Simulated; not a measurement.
## What a change does: single-point calculation on MnS

System: MnS (Fm-3m, 2 atoms in the cell).
Method of run A: Kohn-Sham DFT of a periodic cell, HSE06 form with a typed share of exact exchange, built-in PAW, spin-polarised.

The structure derives from an entry of the Crystallography Open Database. Text and figures count atoms from 1; the logs count them from 0 in places.

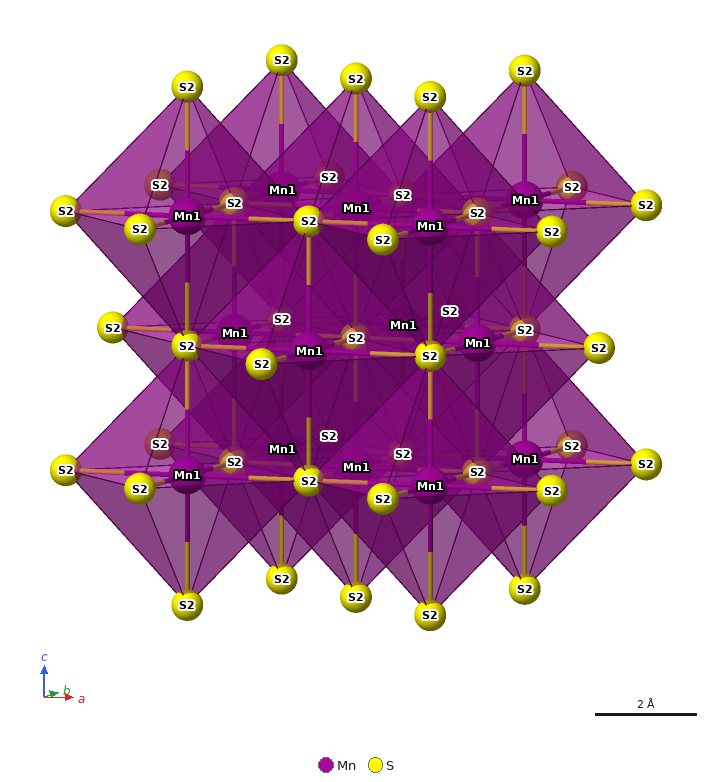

**Figure 1.** The structure (polyhedral view of the cell 4 times as large as that of the calculation, set on its symmetry axes, seen slightly off an axis; polyhedra are completed across the faces of the cell; atoms are numbered from 1 in the order of the input). An atom can appear more than once, as a periodic image.

### The input, run A
```yaml
crystal:
  lattice:
    - [0.0, 2.6045, 2.6045]
    - [2.6045, 0.0, 2.6045]
    - [2.6045, 2.6045, 0.0]
  atoms:
    - { symbol: Mn, position: [0.0, 0.0, 0.0], spin: 4.0 }
    - { symbol: S, position: [0.5, 0.5, 0.5] }
hamiltonian:
  xc:
    exchange: pbe
    correlation: pbe
    exx: { coeff: 0.15, omega: 0.2078699 }
  pseudopotentials: { kind: paw }
magnetization:
  spin_polarized: true
kpoints:
  mp_grid: { grid: [5, 5, 5] }
scf:
  occupations: { method: fermi_dirac, width: 0.05 }
output:
  forces: true
  stress: true
  eigenvalues: true
```

Command:
```bash
dft run input.yaml --threads 2 --pin off --max-ram 5632MiB --backend cpu --events-out ev --progress --plain --runs-dir out
```

Hardware: 2 threads of Arm Neoverse V1, 112 GiB of memory available, shared host.

### Output, shortened to warnings, some set-up lines, iterations and results (run A)
```
Warning: output.stress: scf.convergence.dr2_threshold = 1e-7 eV (the SCF's general default) is looser than the 2e-10 eV advised for a printed stress (1e-10 eV for each atom of the cell: 2). What an SCF threshold leaves in a stress goes as its square root, and in the free energy as the threshold itself, and one threshold admits the most on a small cell: of the crystals measured, under no hybrid …
Warning: output.stress: scf.exx.energy_threshold = 1e-6 eV is looser than the 2e-8 eV advised for a stress under a hybrid functional (1e-8 eV for each atom of the cell: 2). Every SCF of the exchange loop can meet its threshold on dr2 while the loop round them stops early: no threshold on dr2 bounds what that leaves in the stress. Set scf.exx.energy_threshold to 2e-8 eV or tighter. The threshold …
Basis set: ecut = 420 eV, 701 PW (Γ), exchange–correlation on 50×50×50 points (8 copies of the dense FFT grid, shifted against one another)
Symmetry: 48 space group operations
k-points: 10 of 125
Initial density: superposition of atomic densities (chi_scale 0.1, normalization cell, long waves kept (reshape's long-wave potential 0.00 eV rms))
[...]
SCF iter   1: F=—  HF=-4802.695065 eV  |F-HF|=—  |Δ(HF+E_count)|=         —  Δρ=8.79e-2 (↑7.17e-2 ↓8.79e-2)  dr2=9.41e0  dr2_m=5.30e-2  M=3.844 μB ∫|m|=3.844 μB  β_m=1.00  …
SCF iter   2: F=—  HF=-4801.795695 eV  |F-HF|=—  |Δ(HF+E_count)|=   8.99e-1  Δρ=3.81e-2 (↑3.81e-2 ↓3.11e-2)  dr2=1.20e-1  dr2_m=3.58e-1  M=4.300 μB ∫|m|=4.301 μB  β_m=1.00  …
SCF iter   3: F=—  HF=-4801.697378 eV  |F-HF|=—  |Δ(HF+E_count)|=   9.83e-2  Δρ=1.39e-2 (↑1.39e-2 ↓1.16e-2)  dr2=5.73e-2  dr2_m=3.54e-2  M=4.512 μB ∫|m|=4.512 μB  β_m=1.00  …
SCF iter   4: F=—  HF=-4801.720713 eV  |F-HF|=—  |Δ(HF+E_count)|=   2.33e-2  Δρ=4.82e-3 (↑4.82e-3 ↓3.87e-3)  dr2=1.79e-2  dr2_m=2.10e-3  M=4.552 μB ∫|m|=4.553 μB  β_m=0.30  …
SCF iter   5: F=—  HF=-4801.773664 eV  |F-HF|=—  |Δ(HF+E_count)|=   5.30e-2  Δρ=3.86e-3 (↑3.86e-3 ↓3.66e-3)  dr2=1.20e-2  dr2_m=1.85e-3  M=4.561 μB ∫|m|=4.562 μB  β_m=0.65  …
[... 17 lines ...]
SCF iter   2: F=—  HF=-4802.343903 eV  |F-HF|=—  |Δ(HF+E_count)|=   1.24e-6  Δρ=5.57e-5 (↑5.57e-5 ↓3.15e-5)  dr2=5.96e-7  dr2_m=4.49e-7  M=4.997 μB ∫|m|=4.997 μB  β_m=0.52  …
SCF iter   3: F=—  HF=-4802.343903 eV  |F-HF|=—  |Δ(HF+E_count)|=   1.34e-7  Δρ=1.00e-5 (↑1.00e-5 ↓8.42e-6)  dr2=5.19e-8  dr2_m=1.33e-8  M=4.997 μB ∫|m|=4.997 μB  β_m=0.55  …
SCF iter   4: F=—  HF=-4802.343903 eV  |F-HF|=—  |Δ(HF+E_count)|=   9.23e-9  Δρ=6.40e-6 (↑6.40e-6 ↓3.33e-6)  dr2=4.87e-9  dr2_m=6.47e-9  M=4.997 μB ∫|m|=4.997 μB  β_m=0.63  …
SCF iter   5: F=-4802.343903 eV  HF=-4802.343903 eV  |F-HF|=4.69e-9  |Δ(HF+E_count)|=   6.46e-9  Δρ=3.01e-6 (↑1.14e-6 ↓3.01e-6)  dr2=6.10e-9  dr2_m=7.27e-10  M=4.997 μB …
SCF 3 converged in 5 iterations: F = -4802.343903 eV  dr2 = 6.10e-9
  Residual-converged pass: ⟨swp⟩=2.0  Hψ=449  notcnv=0  max |occ|·‖R‖ = 2.4e-6 eV (tolerance 2.4e-6 eV)  dr2=6.11e-9  dr2_m=7.29e-10  dr2_onsite=6.46e-10  max |Δocc| = 3.3e-15
hybrid outer 2: dexx = +7.144e-7 eV, tail = 4.92e-8 eV, Δε = 8.16e-3 eV (about 2.31e-4 eV left of the loop's levels)
this state was not tested for a lower state beside it, because the functional holds exact exchange (a hybrid, or Hartree-Fock), whose exchange loop this test does not read (fock_operator); the stability check (scf.self_checks: high) cannot read this state: a pseudopotential is PAW: the check reads …
hybrid SCF converged: 2 outer / 11 inner (+13 warm-up), last move |dexx| = 7.14e-7 eV, tail = 4.92e-8 eV
Magnetization: 4.9969 μB (12.9985 up, 8.0015 down)
Absolute magnetization: 4.9969 μB (∫|ρ↑−ρ↓|, with the PAW one-centre terms)
Spin contamination: 0.0090 ħ² per cell (⟨S²⟩ above its minimum at these occupations)
Per-site moments (μB) at R_I (Å): [(4.462846335532669, 1.0743562500000001), (0.17509343010614387, 1.0743562500000001)]
Free energy (F): -4802.343903 eV
Frozen-core exchange: fock
Harris-Foulkes:  -4802.343903 eV  (|F-HF|=4.69e-9)
Internal energy: -4802.343107 eV  (E = F + TS)
E sigma→0 (E₀):  -4802.343505 eV
Entropy (-TS):   -0.000795 eV (-0.398 meV/atom)
Fermi energy:    10.187987 eV
--- Per-component energies (eV) ---
  E_band       = -328.663304
  E_kinetic    = 406.032419
  E_local      = -2456.611927  (includes V_loc(G=0)·N_el)
  E_nonlocal   = 283.033805
  E_hartree    = 1008.213405
  E_xc         = -183.342313
  E_vxc        = -201.456301  (∫ρ·V_xc dr)
  E_exx        = -46.989885  (= α·E_x^exact, valence–valence)
  E_paw        = -1887.388962  (= ΣΔE_a)
  E_vpaw       = -282.105930  (= ΣTr[D̂ρ^β])
  E_aug_tail   = -0.000008  (compensation charges beyond the density's cutoff)
  E_ewald      = -1925.114175
  E_core_change = -0.175467  (= ΣΔE_core)
  E_smearing   = -0.000795  (= −TS)
  E_closure    = 0.000000  (closes the sum)
  Σ components = -4802.343903   (vs F -4802.343903, Δ=9.09e-13)
--- Forces (eV/Å), atoms counted from 1 ---
  atom   1  Mn    -0.00000000    -0.00000000     0.00000000
  atom   2  S      0.00000000    -0.00000000     0.00000000
  max |Σ_I F_I| component: 3.16e-30 eV/Å
--- Stress (GPa, compression-positive) ---
        1.535033       0.000000       0.000000
        0.000000       1.535033       0.000000
       -0.000000       0.000000       1.535033
  P = ⅓ Tr σ = 1.5350 GPa (15.350 kbar)
```

For run B the input was changed thus:
```diff
-    exx: { coeff: 0.15, omega: 0.2078699 }
+    exx: { coeff: 0.25, omega: 0.2078699 }
```

What does this change do to the results?

The total energies belong to different methods, so their difference says nothing on which is more stable or more accurate. The gap on the mesh goes from 0.40 to 1.18 eV. The pressure goes from 1.54 to 1.88 GPa. The SCF takes 27 iterations against 24.

### Output, shortened to warnings, some set-up lines, iterations and results (run B)
```
Warning: output.stress: scf.convergence.dr2_threshold = 1e-7 eV (the SCF's general default) is looser than the 2e-10 eV advised for a printed stress (1e-10 eV for each atom of the cell: 2). What an SCF threshold leaves in a stress goes as its square root, and in the free energy as the threshold itself, and one threshold admits the most on a small cell: of the crystals measured, under no hybrid …
Warning: output.stress: scf.exx.energy_threshold = 1e-6 eV is looser than the 2e-8 eV advised for a stress under a hybrid functional (1e-8 eV for each atom of the cell: 2). Every SCF of the exchange loop can meet its threshold on dr2 while the loop round them stops early: no threshold on dr2 bounds what that leaves in the stress. Set scf.exx.energy_threshold to 2e-8 eV or tighter. The threshold …
Basis set: ecut = 420 eV, 701 PW (Γ), exchange–correlation on 50×50×50 points (8 copies of the dense FFT grid, shifted against one another)
Symmetry: 48 space group operations
k-points: 10 of 125
Initial density: superposition of atomic densities (chi_scale 0.1, normalization cell, long waves kept (reshape's long-wave potential 0.00 eV rms))
[...]
SCF iter   1: F=—  HF=-4802.694688 eV  |F-HF|=—  |Δ(HF+E_count)|=         —  Δρ=8.80e-2 (↑7.16e-2 ↓8.80e-2)  dr2=9.42e0  dr2_m=5.36e-2  M=3.842 μB ∫|m|=3.842 μB  β_m=1.00  …
SCF iter   2: F=—  HF=-4801.795521 eV  |F-HF|=—  |Δ(HF+E_count)|=   8.99e-1  Δρ=3.80e-2 (↑3.80e-2 ↓3.11e-2)  dr2=1.20e-1  dr2_m=3.57e-1  M=4.298 μB ∫|m|=4.298 μB  β_m=1.00  …
SCF iter   3: F=—  HF=-4801.697174 eV  |F-HF|=—  |Δ(HF+E_count)|=   9.83e-2  Δρ=1.39e-2 (↑1.39e-2 ↓1.16e-2)  dr2=5.68e-2  dr2_m=3.57e-2  M=4.510 μB ∫|m|=4.510 μB  β_m=1.00  …
SCF iter   4: F=—  HF=-4801.720117 eV  |F-HF|=—  |Δ(HF+E_count)|=   2.29e-2  Δρ=4.88e-3 (↑4.88e-3 ↓3.93e-3)  dr2=1.83e-2  dr2_m=2.16e-3  M=4.552 μB ∫|m|=4.552 μB  β_m=0.30  …
SCF iter   5: F=—  HF=-4801.773058 eV  |F-HF|=—  |Δ(HF+E_count)|=   5.29e-2  Δρ=3.92e-3 (↑3.92e-3 ↓3.70e-3)  dr2=1.22e-2  dr2_m=1.90e-3  M=4.561 μB ∫|m|=4.561 μB  β_m=0.65  …
[... 21 lines ...]
SCF iter   6: F=-4802.813471 eV  HF=-4802.813471 eV  |F-HF|=8.73e-11  |Δ(HF+E_count)|=   4.45e-9  Δρ=7.33e-7 (↑7.33e-7 ↓6.96e-7)  dr2=1.78e-10  dr2_m=8.92e-11  M=5.000 μB …
SCF 3 converged in 6 iterations: F = -4802.813471 eV  dr2 = 1.78e-10
SCF iter   1: F=—  HF=-4802.813472 eV  |F-HF|=—  |Δ(HF+E_count)|=         —  Δρ=4.90e-6 (↑4.90e-6 ↓2.52e-6)  dr2=7.65e-9  dr2_m=2.20e-9  M=5.000 μB ∫|m|=5.000 μB  β_m=0.30  …
SCF iter   2: F=-4802.813472 eV  HF=-4802.813472 eV  |F-HF|=1.35e-9  |Δ(HF+E_count)|=   9.74e-9  Δρ=4.63e-6 (↑4.63e-6 ↓1.57e-6)  dr2=4.69e-9  dr2_m=2.12e-9  M=5.000 μB …
SCF 4 converged in 2 iterations: F = -4802.813472 eV  dr2 = 4.69e-9
  Residual-converged pass: ⟨swp⟩=2.4  Hψ=531  notcnv=0  max |occ|·‖R‖ = 2.3e-6 eV (tolerance 2.4e-6 eV)  dr2=4.72e-9  dr2_m=2.13e-9  dr2_onsite=3.06e-9  max |Δocc| = 3.1e-22
hybrid outer 3: dexx = +6.404e-9 eV, tail = 1.98e-8 eV, Δε = 5.41e-4 eV (about 2.33e-4 eV left of the loop's levels), ΔF = 2.20e-29 eV/Å (tail inf)
this state was not tested for a lower state beside it, because the functional holds exact exchange (a hybrid, or Hartree-Fock), whose exchange loop this test does not read (fock_operator); the stability check (scf.self_checks: high) cannot read this state: a pseudopotential is PAW: the check reads …
hybrid SCF converged: 3 outer / 14 inner (+13 warm-up), last move |dexx| = 6.40e-9 eV, tail = 1.98e-8 eV
Magnetization: 5.0000 μB (13.0000 up, 8.0000 down)
Absolute magnetization: 5.0000 μB (∫|ρ↑−ρ↓|, with the PAW one-centre terms)
Spin contamination: 0.0084 ħ² per cell (⟨S²⟩ above its minimum at these occupations)
Per-site moments (μB) at R_I (Å): [(4.513183790151977, 1.0743562500000001), (0.15259816649986988, 1.0743562500000001)]
Free energy (F): -4802.813472 eV
Frozen-core exchange: fock
Harris-Foulkes:  -4802.813472 eV  (|F-HF|=1.35e-9)
Internal energy: -4802.813471 eV  (E = F + TS)
E sigma→0 (E₀):  -4802.813471 eV
Entropy (-TS):   -0.000001 eV (-0.000 meV/atom)
Fermi energy:    10.195291 eV
--- Per-component energies (eV) ---
  E_band       = -349.491772
  E_kinetic    = 406.031366
  E_local      = -2457.387665  (includes V_loc(G=0)·N_el)
  E_nonlocal   = 283.962524
  E_hartree    = 1008.959778
  E_xc         = -166.819529
  E_vxc        = -182.850270  (∫ρ·V_xc dr)
  E_exx        = -78.523934  (= α·E_x^exact, valence–valence)
  E_paw        = -1873.631916  (= ΣΔE_a)
  E_vpaw       = -260.115684  (= ΣTr[D̂ρ^β])
  E_aug_tail   = -0.000008  (compensation charges beyond the density's cutoff)
  E_ewald      = -1925.114175
  E_core_change = -0.289911  (= ΣΔE_core)
  E_smearing   = -0.000001  (= −TS)
  E_closure    = 0.000000  (closes the sum)
  Σ components = -4802.813472   (vs F -4802.813472, Δ=-9.09e-13)
--- Forces (eV/Å), atoms counted from 1 ---
  atom   1  Mn    -0.00000000    -0.00000000     0.00000000
  atom   2  S      0.00000000    -0.00000000    -0.00000000
  max |Σ_I F_I| component: 1.95e-29 eV/Å
--- Stress (GPa, compression-positive) ---
        1.882949       0.000000       0.000000
       -0.000000       1.882949      -0.000000
        0.000000      -0.000000       1.882949
  P = ⅓ Tr σ = 1.8829 GPa (18.829 kbar)
```

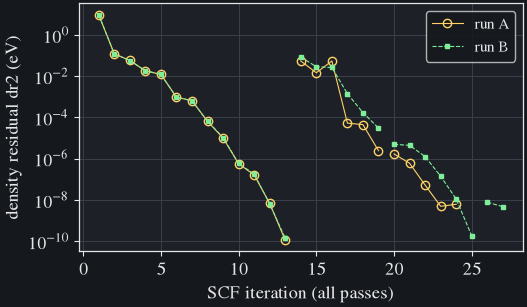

**Figure 2.** Convergence of the two runs: density residual dr2 against the SCF iteration. A break in a curve parts two SCF passes. Run A takes 24 iterations in all, and run B takes 27.

### The two runs side by side

```csv
quantity,run A,run B
outcome,converged,converged
free energy per atom (eV),−2401.1720,−2401.4067
gap on the mesh (eV),0.40,1.18
net moment of the cell (μB),5.00,5.00
absolute moment of the cell (μB),5.00,5.00
pressure (GPa),1.54,1.88
largest force (eV/Å),0.000,0.000
SCF iterations,24,27
irreducible k-points,10,10
plane waves at Γ,701,701
wall time (shared host),22 s,24 s
```

For both runs: Warnings: no lower state was ruled out; the exchange loop's threshold is looser than advised for the stress; the SCF threshold is looser than advised for the printed stress. Points of doubt noted for this run: state may lie high.
